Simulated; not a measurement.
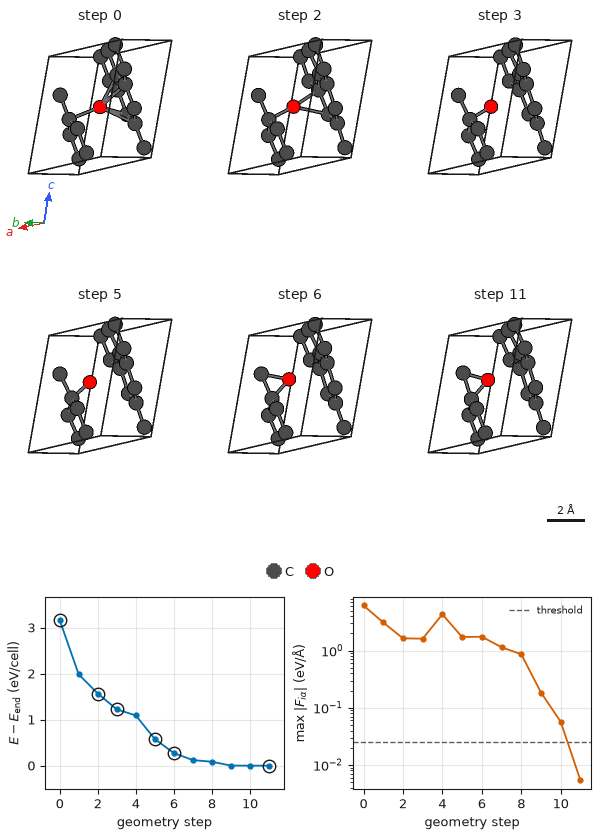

Frames of a relaxation of a defect cell of composition C$_{18}$O, marked on the history of the run. Style: ball-and-stick. Shown: the cell of the calculation (origin shifted), from a free direction.

Case: O interstitial, charge +0, atoms relaxed at the host's cell.

The calculation used DFT PBE+D3(BJ), scalar-relativistic, plane waves, PAW. Settings: plane-wave cutoff 420 eV; k-point mesh 4 × 4 × 4; occupations gaussian; smearing width 0.01 eV; mesh shifted by (0.5, 0.5, 0.5); no spin polarisation; atoms relaxed in a fixed cell; force threshold 0.025 eV/Å; at most 45 steps.

Q: Describe the path.

A: The energy falls by 3.165 eV per cell of the calculation in 11 geometry steps. Largest force component: 6.2 eV/Å at the start, 0.0054 eV/Å at the end. The O atom moves most: 0.78 Å roughly along [1 2 1]. By element the largest moves are O 0.78 Å, C 0.18 Å. The cell doesn't change. Some distances before and after: C–O 2.330 → 1.426 Å, C–O 1.969 → 2.787 Å, C–O 2.125 → 2.924 Å, C–O 1.903 → 2.506 Å. New near contacts form, among them: C–O (2.33 → 1.43 Å). Among the angles between lasting bonds that change: C–C–C 120.0° → 116.8°, C–C–C 120.0° → 122.6°. The run took 2 min on 4 threads of AMD EPYC 7R43 64-Core Processor (Zen 3), with other jobs on the host, peak memory 0.67 GiB. From step 0 to 2: the O atom moves most (0.38 Å), energy −1.597 eV per cell of the calculation. From step 2 to 3: the O atom moves most (0.14 Å), energy −0.344 eV per cell of the calculation. From step 3 to 5: the O atom moves most (0.35 Å), energy −0.646 eV per cell of the calculation. From step 5 to 6: the O atom moves most (0.20 Å), energy −0.304 eV per cell of the calculation. From step 6 to 11: a C atom moves most (0.12 Å), energy −0.275 eV per cell of the calculation.

```tsv
step	E − E(0), meV/atom	largest force component, eV/Å
0	0.00	6.1669
1	-62.12	3.1125
2	-84.04	1.6444
3	-102.12	1.6184
4	-109.13	4.3196
5	-136.10	1.7298
6	-152.09	1.7534
7	-160.18	1.1469
8	-162.06	0.8650
9	-166.45	0.1849
10	-166.55	0.0570
11	-166.55	0.0054
```

Limits of the set-up: the periodic images lie only 5.1 Å apart, so the values are limited by the cell's size.
